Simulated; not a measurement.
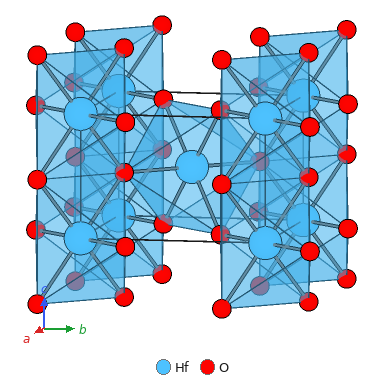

System: HfO₂, space group P4_2/mnm (No. 136). The picture shows the cell.

Starting cell:
```yaml
crystal:
  lattice:
    - [4.83820, 0.00000, 0.00000]
    - [0.00000, 4.83820, 0.00000]
    - [0.00000, 0.00000, 3.22035]
  atoms:
    - { symbol: Hf, position: [0.00000, 0.00000, 0.00000] }
    - { symbol: Hf, position: [0.50000, 0.50000, 0.50000] }
    - { symbol: O, position: [0.19492, 0.80508, 0.50000] }
    - { symbol: O, position: [0.30508, 0.30508, 0.00000] }
    - { symbol: O, position: [0.69492, 0.69492, 0.00000] }
    - { symbol: O, position: [0.80508, 0.19492, 0.50000] }
```

Computed with an electronic-structure code: deformation of a crystal at fixed volume, lengths along the axis scaled against those across it, fractional coordinates fixed, by plane-wave density functional theory with PAW datasets, free energies less that of the undisturbed cell, pressure positive in compression; scalar-relativistic. Level: r2SCAN, no spin polarisation.

- wave cutoff: 500 eV
- k mesh: 6×6×8
- occupations: Gaussian
- smearing width: 0.05 eV
- k shift: (0, 0, 0) (mesh steps)
- start: relaxed
- path: tetragonal
- axis direction: (0, 0, 1) (Cartesian unit vector)

What does the calculation give for the energy change, pressure and gap on the k mesh against relative axial ratio? The relative axial ratio takes the values 0.85, 0.92, 0.96, 1.00, 1.10, 1.20.

The energy change is 225 meV/atom at relative axial ratio 0.85 and 238 meV/atom at 1.20; the lowest computed point is at relative axial ratio 1.00 (0 meV/atom). The pressure goes from 10.6 GPa at relative axial ratio 0.85 to −1.8 GPa at 1.20, not monotonically, with a low of −2.5 GPa at 1.10, and changes sign near 1.00. The gap on the k mesh stays open and runs from 4.205 eV at relative axial ratio 0.85 to 3.667 eV at 1.20, with its largest value, 4.531 eV, at 1.00.

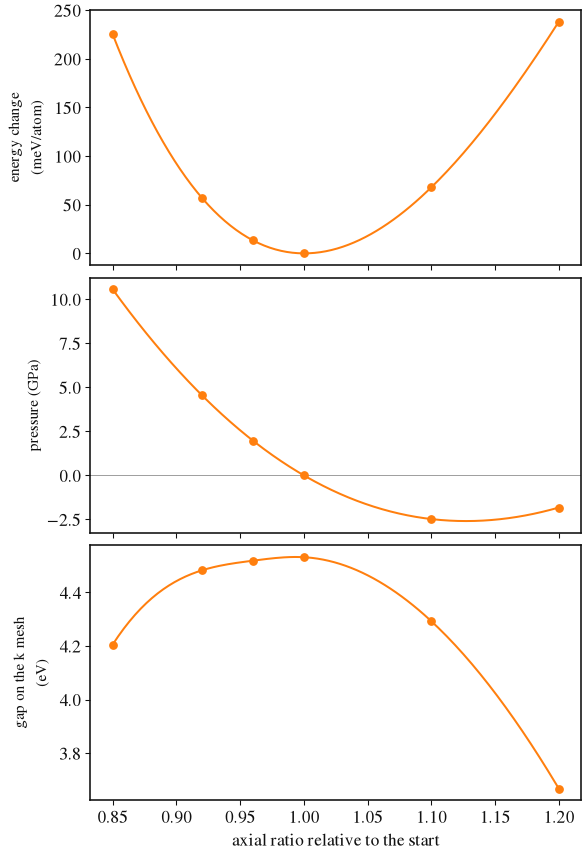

Caveats: the atomic fractions, and in a volume scan the shape, are frozen while scaling, which makes layered, chain and framework solids too stiff.

Timing: 6 of the runs behind this (r2SCAN single point; inputs of 6 atoms) took 27 to 38 s of wall time each (median 29 s), on one thread of Intel Xeon Platinum 8259CL (Skylake/Cascade Lake). Launch command: `dft run input.yaml --threads 1 --pin off --max-ram 2560MiB --backend cpu --events-out ev --progress --plain --runs-dir out`. The hosts were shared, so the times are rough. The program was a development build.
